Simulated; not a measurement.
Read the following structure.

```cif
data_structure
_symmetry_space_group_name_H-M 'P 1'
_symmetry_Int_Tables_number 1
_cell_length_a 5.3791
_cell_length_b 7.3404
_cell_length_c 5.7477
_cell_angle_alpha 90.000
_cell_angle_beta 90.000
_cell_angle_gamma 90.000
_cell_volume 226.95
loop_
_atom_site_label
_atom_site_type_symbol
_atom_site_fract_x
_atom_site_fract_y
_atom_site_fract_z
_atom_site_occupancy
Al1 Al 0.71222 0.91434 0.00000 1
Al2 Al 0.28778 0.08566 0.00000 1
Al3 Al 0.21222 0.58566 0.50000 1
Al4 Al 0.50000 0.00000 0.50000 1
Al5 Al 0.78778 0.41434 0.50000 1
Al6 Al 0.00000 0.50000 0.00000 1
H1 H 0.29722 0.08403 0.29835 1
H2 H 0.59819 0.13791 0.00000 1
H3 H 0.32566 0.80090 0.50000 1
H4 H 0.70278 0.91597 0.29835 1
H5 H 0.17434 0.30090 0.00000 1
H6 H 0.09819 0.36209 0.50000 1
H7 H 0.20278 0.58403 0.20165 1
H8 H 0.90181 0.63791 0.50000 1
H9 H 0.67434 0.19910 0.50000 1
H10 H 0.00000 0.00000 0.00000 1
H11 H 0.40181 0.86209 0.00000 1
H12 H 0.82566 0.69910 0.00000 1
H13 H 0.79722 0.41597 0.20165 1
H14 H 0.20278 0.58403 0.79835 1
H15 H 0.70278 0.91597 0.70165 1
H16 H 0.79722 0.41597 0.79835 1
H17 H 0.29722 0.08403 0.70165 1
H18 H 0.50000 0.50000 0.50000 1
```

> What would you see if this were drawn?

Chemical formula AlH3. The symmetry is that of Pnnm (No. 58), on a primitive orthorhombic lattice. Cell content 6 Al, 18 H; Z = 6. The polyhedra are AlH6 octahedra; they share corners and edges. Al is linked to six H in an octahedral arrangement at 1.67 to 1.75 Å. H is linked to two Al at 1.67 to 1.75 Å. Some metal-metal contacts may not be counted. The bonds build a three-dimensional framework.

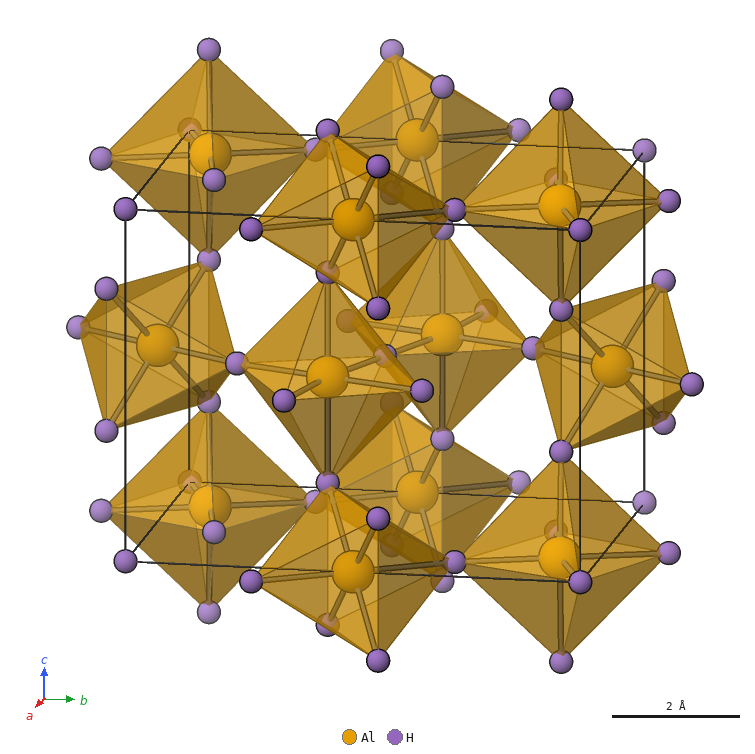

A polyhedral rendering, viewed slightly off an axis. Atoms at the boundary of the conventional unit cell (the box) are drawn once for each face, edge or corner they touch. Some atoms of the next cells are drawn as well.

The initial geometry was a structure listed in the Materials Project. Earlier steps of the study may have refined or changed the cell and positions. It went into a calculation with the program.

Time and hardware: the run behind this (24 atoms in its input) took 23 s of wall time on 4 threads of Arm Neoverse N1, with a peak memory of 1.1 GiB. Launch command: `dft run input.yaml --threads 4 --pin off --max-ram 8192MiB --backend cpu --events-out ev --progress --plain --runs-dir out`. The host was shared, and the program was a development build.
